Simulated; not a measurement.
**MgTe (Fm-3m): convergence test of the plane-wave cutoff, by script**

How high a cutoff does MgTe (Fm-3m) need? The task is a convergence test of the plane-wave cutoff, for MgTe (Fm-3m).

All numbers are computed with the Python package of the program. Level of theory: DFT PBEsol, plane waves, PAW.

### 1 Starting point

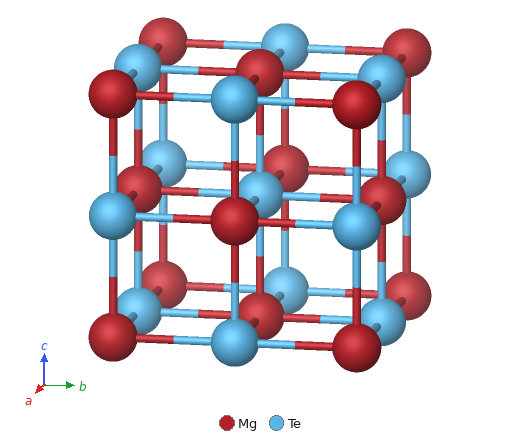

The starting structure, viewed slightly off an axis; magnesium red, tellurium blue. The cell is the conventional one. Atoms on cell faces are repeated.

The script holds or builds the structure itself.

### 2 Script

Contents of run_ecut.py:

```python
"""Cutoff test for MgTe."""

from dataclasses import dataclass
import warnings

import dft
from tabulate import tabulate


@dataclass
class Options:
    smearing: str = "Fixed"
    kmesh: tuple[int, ...] = (6, 6, 6)
    functional: str = "pbesol"


opts = Options()


def main() -> None:
    warnings.simplefilter("ignore", dft.DeckWarning)

    lattice = dft.Lattice.of(
        [0.0, 2.972395, 2.972395],
        [2.972395, 0.0, 2.972395],
        [2.972395, 2.972395, 0.0],
    )
    sites = [
        ("Mg", [0.0, 0.0, 0.0]),
        ("Te", [0.5, 0.5, 0.5]),
    ]
    mgte = dft.Crystal(lattice=lattice)
    for symbol, position in sites:
        mgte = mgte.atom(symbol, position)

    model = mgte.calculation()
    model = model.occupations(opts.smearing)
    model = model.kpoints(*opts.kmesh).functional(opts.functional)

    rows = []
    for value in [250, 300, 350, 400]:
        r = model.basis(value).run(threads=1).report
        rows.append((value, r["free_energy_ev"] / len(r["lattice"]["sites"]), r["n_iterations"], r["n_pw"]))

    print(tabulate(rows, headers=["cutoff (eV)", "F/atom (eV)", "iterations", "plane waves"], floatfmt=".4f", tablefmt="github"))

    # differences from the last row
    for row in rows[:-1]:
        shift = 1000 * (row[1] - rows[-1][1])
        print(f"{row[0]}: {shift:+.2f} meV/atom" + ("  (within 2 meV)" if abs(shift) < 2 else ""))


if __name__ == "__main__":
    main()
```

### 3 What the engine is handed

The engine receives this input (first run):

```yaml
crystal:
  lattice:
    - [0.0, 2.972395, 2.972395]
    - [2.972395, 0.0, 2.972395]
    - [2.972395, 2.972395, 0.0]
  atoms:
    - { symbol: Mg, position: [0.0, 0.0, 0.0] }
    - { symbol: Te, position: [0.5, 0.5, 0.5] }
basis:
  ecutwfc: 250.0
kpoints:
  mp_grid:
    grid: [6, 6, 6]
hamiltonian:
  xc: pbesol
scf:
  occupations:
    method: fixed
```

### 4 The run

On the command line:

```bash
$ python run_ecut.py
```

The log of the run:

```text
|   cutoff (eV) |   F/atom (eV) |   iterations |   plane waves |
|---------------|---------------|--------------|---------------|
|           250 |    -4407.0812 |            6 |           459 |
|           300 |    -4407.5657 |            6 |           609 |
|           350 |    -4407.6032 |            6 |           749 |
|           400 |    -4407.6046 |            6 |           941 |
250: +523.47 meV/atom
300: +38.99 meV/atom
350: +1.41 meV/atom  (within 2 meV)
```

Wall time 2.5 s (1 thread of AMD EPYC 7R43 (Zen 3), shared host); peak memory 0.35 GiB.

### 5 What changed from run to run

The engine's inputs for the other runs:

Run 2, against run 1:

```diff
@@ -10 +10 @@
-  ecutwfc: 250.0
+  ecutwfc: 300.0
```

Run 3, against run 1:

```diff
@@ -10 +10 @@
-  ecutwfc: 250.0
+  ecutwfc: 350.0
```

Run 4, against run 1:

```diff
@@ -10 +10 @@
-  ecutwfc: 250.0
+  ecutwfc: 400.0
```

### 6 The runs side by side

From the records of these 4 runs:

```tsv
run	cutoff (eV)	energy from run 4 (meV/atom)	gap on the mesh (eV)	SCF cycles	CPU time (s)
1	250	523.47	0.44	6	0.35
2	300	38.99	0.44	6	0.33
3	350	1.41	0.44	6	0.38
4	400	0.00	0.44	6	0.43
```

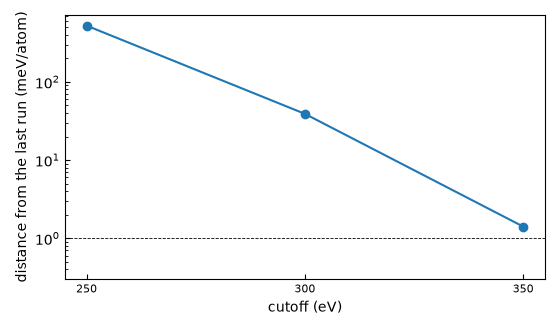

How far each run lies from the last one; the dashed line marks 1 meV/atom.

### 7 Outcome

| quantity | value |
| --- | --- |
| runs compared | 4 |
| last run but one, from the last | +1.41 meV/atom |
| within 5 meV/atom of the last run from | 350 |

What this shows: Runs 1, 2, 3, 4: each has a cutoff under the recommended one; the sweep itself shows how far that matters. From cutoff 350 eV on it stays within 5 meV/atom of the last run, but not within 1. The energy falls with every larger basis, as the variational principle has it. Notes:
- The structure comes from a database of computed cells and needn't be a stable or known phase.
- Shifts are counted from the last row, which is itself no proven limit.
- The script silences the warnings on its input, which a real study should read.
